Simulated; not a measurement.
Al₂Cu: single-point calculation (part 2 of 2)

The same run, continued: Al₂Cu (slab, 18 atoms in the cell); DFT r2SCAN, scalar-relativistic, plane waves, PAW, no spin polarisation; cutoff 500 eV, 9×6×1 k-mesh, Gaussian smearing of 0.1 eV. The structure derives from a Materials Project entry. It belongs to a series of runs on one base structure; here: (1 0 0) slab cut from the bulk.

Geometry of the input (Å; fractional positions):
```
4.0547  0.0000  0.0000
0.0000  5.7340  0.0000
0.0000  0.0000  25.1368
Al 0.0000  0.2500  0.2984
Al 0.0000  0.7500  0.2984
Cu 0.5000  0.0000  0.2984
Al 0.5000  0.7500  0.3790
Al 0.5000  0.2500  0.3790
Cu 0.0000  0.5000  0.3790
Al 0.0000  0.2500  0.4597
Al 0.0000  0.7500  0.4597
Cu 0.5000  0.0000  0.4597
Al 0.5000  0.7500  0.5403
Al 0.5000  0.2500  0.5403
Cu 0.0000  0.5000  0.5403
Al 0.0000  0.2500  0.6210
Al 0.0000  0.7500  0.6210
Cu 0.5000  0.0000  0.6210
Al 0.5000  0.7500  0.7016
Al 0.5000  0.2500  0.7016
Cu 0.0000  0.5000  0.7016
```

Output, continued:
```
--- Forces (eV/Å), atoms counted from 1 ---
  atom   1  Al     0.00000000     0.03672038     0.05707227
  atom   2  Al     0.00000000    -0.03672038     0.05707227
  atom   3  Cu     0.00000000     0.00000000     0.11132520
  atom   4  Al     0.00000000     0.03627972    -0.14182454
  atom   5  Al     0.00000000    -0.03627972    -0.14182454
  atom   6  Cu     0.00000000     0.00000000    -0.01914026
  atom   7  Al     0.00000000    -0.00693817    -0.01441826
  atom   8  Al     0.00000000     0.00693817    -0.01441826
  atom   9  Cu     0.00000000     0.00000000     0.04232455
  atom  10  Al     0.00000000    -0.00693226     0.01439692
  atom  11  Al     0.00000000     0.00693226     0.01439692
  atom  12  Cu     0.00000000     0.00000000    -0.04231906
  atom  13  Al     0.00000000     0.03629701     0.14184856
  atom  14  Al     0.00000000    -0.03629701     0.14184856
  atom  15  Cu     0.00000000     0.00000000     0.01914099
  atom  16  Al     0.00000000     0.03669998    -0.05706136
  atom  17  Al     0.00000000    -0.03669998    -0.05706136
  atom  18  Cu     0.00000000     0.00000000    -0.11141236
  max |Σ_I F_I| component: 5.37e-5 eV/Å
--- Stress (GPa, compression-positive) ---
       -1.163563       0.000000       0.000000
        0.000000      -0.946845       0.000000
        0.000000       0.000000      -0.129247
  P = ⅓ Tr σ = -0.7466 GPa (-7.466 kbar)
--- Band table (eV; the first three rows and the last of 20) ---
  k-point 0: bands = ["-115.6042", "-115.6040", "-115.5378", "-115.5376", "-114.9579", "-114.9577", "-71.3993", "-71.3990", "-71.3922", "-71.3920", "-71.3878", "-71.3876", "-71.3321", "-71.3319", "-71.3313", "-71.3312", "-71.3271", "-71.3269", "-70.8290", "-70.8288", "-70.7700", "-70.7699", "-70.6912", "-70.6910", "-8.4266", "-7.7296", "-6.6595", "-5.3024", "-4.1209", "-3.9871", "-3.8509", "-3.6764", "-3.1899", "-3.1475", "-3.0220", "-2.8237", "-2.6240", "-2.5610", "-2.5164", "-2.5021", "-2.3430", "-2.3414", "-2.2864", "-2.1732", "-2.0561", "-2.0356", "-2.0328", "-1.9754", "-1.9541", "-1.9047", "-1.8764", "-1.8398", "-1.7257", "-1.6719", "-1.6716", "-1.6259", "-1.5328", "-1.5007", "-1.4405", "-1.3516", "-1.3371", "-1.1892", "-0.8250", "-0.8160", "-0.8058", "0.1076", "0.1885", "0.2508", "0.3025", "0.7126", "1.0668", "1.8355", "1.9574", "2.1411", "3.3732", "3.4629", "3.6951", "3.9784", "4.0042", "4.7631", "4.7719", "4.8628", "5.2229", "5.4631", "5.5424", "5.8086", "5.9552", "5.9604", "6.1719", "6.4148", "6.7627", "6.9435", "7.1777"]
  k-point 1: bands = ["-115.6042", "-115.6040", "-115.5378", "-115.5376", "-114.9579", "-114.9577", "-71.3993", "-71.3990", "-71.3922", "-71.3920", "-71.3878", "-71.3876", "-71.3321", "-71.3319", "-71.3313", "-71.3312", "-71.3271", "-71.3269", "-70.8290", "-70.8288", "-70.7700", "-70.7699", "-70.6912", "-70.6910", "-8.2952", "-7.6015", "-6.5415", "-5.2929", "-5.1922", "-4.7258", "-3.6453", "-3.6091", "-3.1085", "-2.9954", "-2.8412", "-2.6597", "-2.5994", "-2.5193", "-2.4897", "-2.4617", "-2.3559", "-2.2941", "-2.2684", "-2.2300", "-2.1338", "-2.0007", "-1.9831", "-1.9808", "-1.9355", "-1.9173", "-1.8920", "-1.8598", "-1.7067", "-1.6829", "-1.6728", "-1.6722", "-1.4897", "-1.4697", "-1.3364", "-1.3291", "-1.2693", "-1.2297", "-1.2295", "-0.8053", "-0.3095", "0.1754", "0.3707", "0.4850", "0.7429", "0.8532", "1.2129", "1.5873", "2.2408", "2.6937", "3.1918", "3.4375", "3.4629", "3.9910", "4.0973", "4.1884", "4.2507", "4.5279", "4.9187", "4.9593", "5.9809", "6.1250", "6.1756", "6.2643", "6.4096", "6.7320", "6.8390", "6.8460", "6.8896"]
  k-point 2: bands = ["-115.6042", "-115.6040", "-115.5378", "-115.5376", "-114.9579", "-114.9577", "-71.3992", "-71.3991", "-71.3922", "-71.3920", "-71.3878", "-71.3876", "-71.3321", "-71.3319", "-71.3313", "-71.3312", "-71.3271", "-71.3269", "-70.8290", "-70.8288", "-70.7700", "-70.7699", "-70.6912", "-70.6910", "-7.9029", "-7.2202", "-6.3648", "-6.2053", "-5.7228", "-5.1999", "-4.1925", "-3.5408", "-3.2799", "-2.9754", "-2.7916", "-2.6287", "-2.4511", "-2.4467", "-2.4271", "-2.3783", "-2.3781", "-2.3042", "-2.2492", "-2.2426", "-2.2001", "-2.0385", "-1.9786", "-1.9553", "-1.9485", "-1.9408", "-1.9270", "-1.8932", "-1.6956", "-1.6837", "-1.6782", "-1.5415", "-1.4675", "-1.4435", "-1.3729", "-1.3392", "-1.3159", "-1.3147", "-1.1269", "-0.3071", "-0.2198", "0.8571", "0.9828", "0.9936", "1.2413", "1.6347", "1.7426", "1.8327", "2.5031", "2.7443", "2.9236", "3.0616", "3.2613", "3.3721", "3.7601", "3.8348", "3.8629", "4.4043", "5.1902", "5.2230", "5.2608", "5.6874", "6.0370", "6.0661", "6.2767", "6.6117", "6.6219", "6.6695", "6.6942"]
  k-point 19: bands = ["-115.6042", "-115.6040", "-115.5378", "-115.5376", "-114.9579", "-114.9577", "-71.3992", "-71.3990", "-71.3923", "-71.3921", "-71.3878", "-71.3876", "-71.3321", "-71.3319", "-71.3313", "-71.3312", "-71.3272", "-71.3270", "-70.8291", "-70.8289", "-70.7700", "-70.7699", "-70.6912", "-70.6910", "-5.6424", "-5.6424", "-4.9566", "-4.9566", "-4.3369", "-4.3369", "-4.0041", "-4.0041", "-3.8443", "-3.8443", "-3.3832", "-3.3832", "-2.6650", "-2.6650", "-2.4566", "-2.4566", "-2.4009", "-2.4008", "-2.3215", "-2.3215", "-2.0924", "-2.0924", "-1.9332", "-1.9331", "-1.9152", "-1.9151", "-1.8894", "-1.8893", "-1.8101", "-1.8100", "-1.7924", "-1.7924", "-1.6406", "-1.6406", "-1.5328", "-1.5328", "-1.4561", "-1.4560", "-1.3273", "-1.3272", "-1.2600", "-1.2599", "-0.9828", "-0.9828", "0.1442", "0.1442", "0.3611", "0.3611", "1.3444", "1.3444", "2.2436", "2.2436", "2.8043", "2.8043", "3.6606", "3.6606", "5.0399", "5.0399", "5.4587", "5.4587", "5.7496", "5.7496", "6.1784", "6.1784", "6.3839", "6.3839", "6.4679", "6.4679", "6.8836"]
```

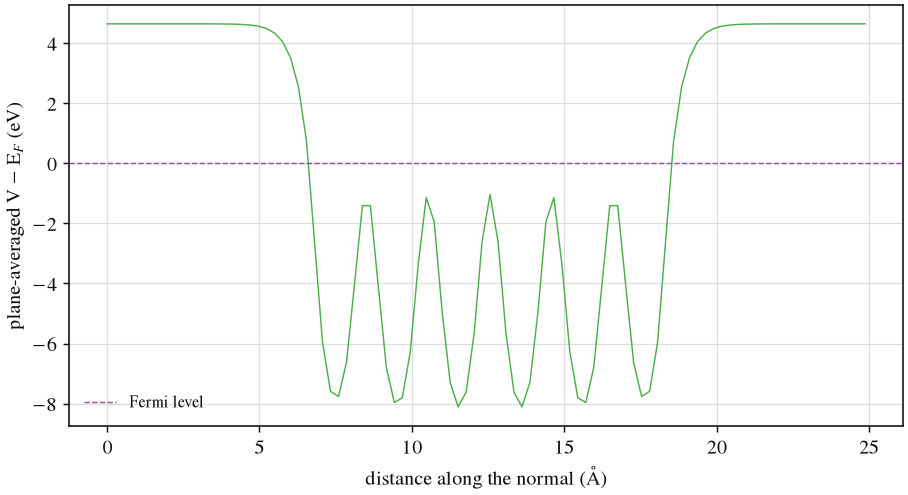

Figure 1. Plane average of the electrostatic potential energy of an electron across the cell, from the Fermi level. The vacuum level lies 4.64 eV above the Fermi level.

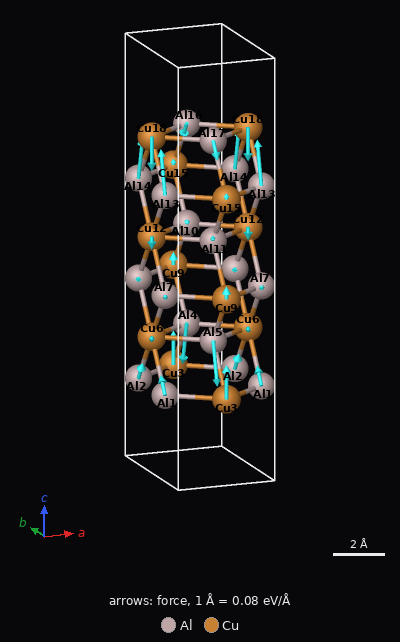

Figure 2. Forces on the atoms as teal arrows (ball-and-stick view of the cell of the calculation, with the vacuum cut short, seen slightly off an axis; atoms are numbered from 1 in the order of the input). The largest act on Al4, Al5, Al13, Al14 (0.15 eV/Å); Cu3, Cu18 (0.11 eV/Å); Al1, Al2, Al16, Al17 (0.07 eV/Å). The geometry is not a stationary point of this energy.

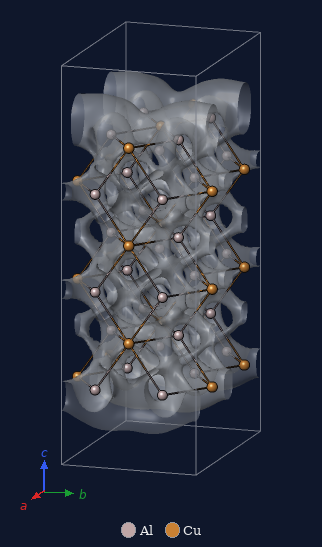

Figure 3. Isosurface of the ELF at 0.6 (grey), seen slightly off an axis. Core shells and regions of very low density are left out. Sticks mark near contacts. Profiles from the grid: Al–Cu (2.48 Å): the ELF peaks at about 0.70 between the atoms. The plotted fields are those of the smooth pseudo-waves, so they aren't physical inside the PAW spheres.

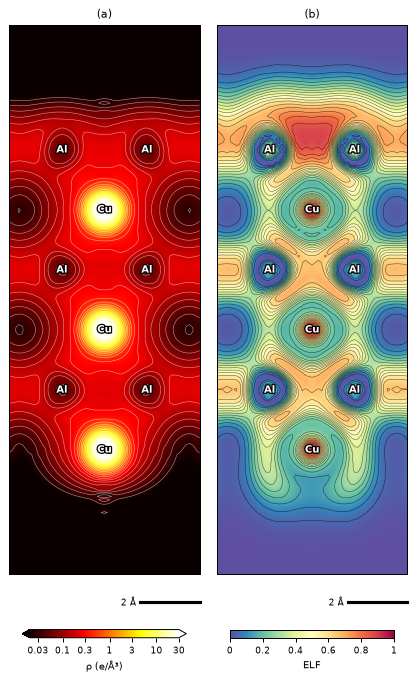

Figure 4. (a) valence charge density (pseudo); (b) electron localisation function on the (100) plane of the calculation cell, a cut from vacuum to vacuum. Al–Cu (2.48 Å): ρ at the midpoint is about 0.32 e/Å³; the ELF peaks at about 0.65 between the atoms. The density dies away to nearly zero in the vacuum. The strong features right at Cu lie inside the PAW spheres (semicore, d or f shells) and say nothing about bonding.

Key numbers:

| quantity | value |
| --- | --- |
| outcome | converged |
| electrons treated | 150 |
| free energy | −46271.9316 eV |
| work function, top face | 4.64 eV |
| work function, bottom face | 4.64 eV |
| Fermi energy | 2.164 eV |
| gap on the k-point mesh | none (metallic) |
| work function (upper face) | 4.64 eV |
| largest force (length of the vector) | 0.146 eV/Å |
| hardware | 2 threads of Intel Xeon @ 2.90GHz (Ice Lake), 192 GiB of memory available, shared host |
| wall time | 2.7 min (CPU time 5.3 min) |
| peak memory | 2.4 GiB |

Notes:

The program warns: the exchange-correlation potential is rough where the density is thin.
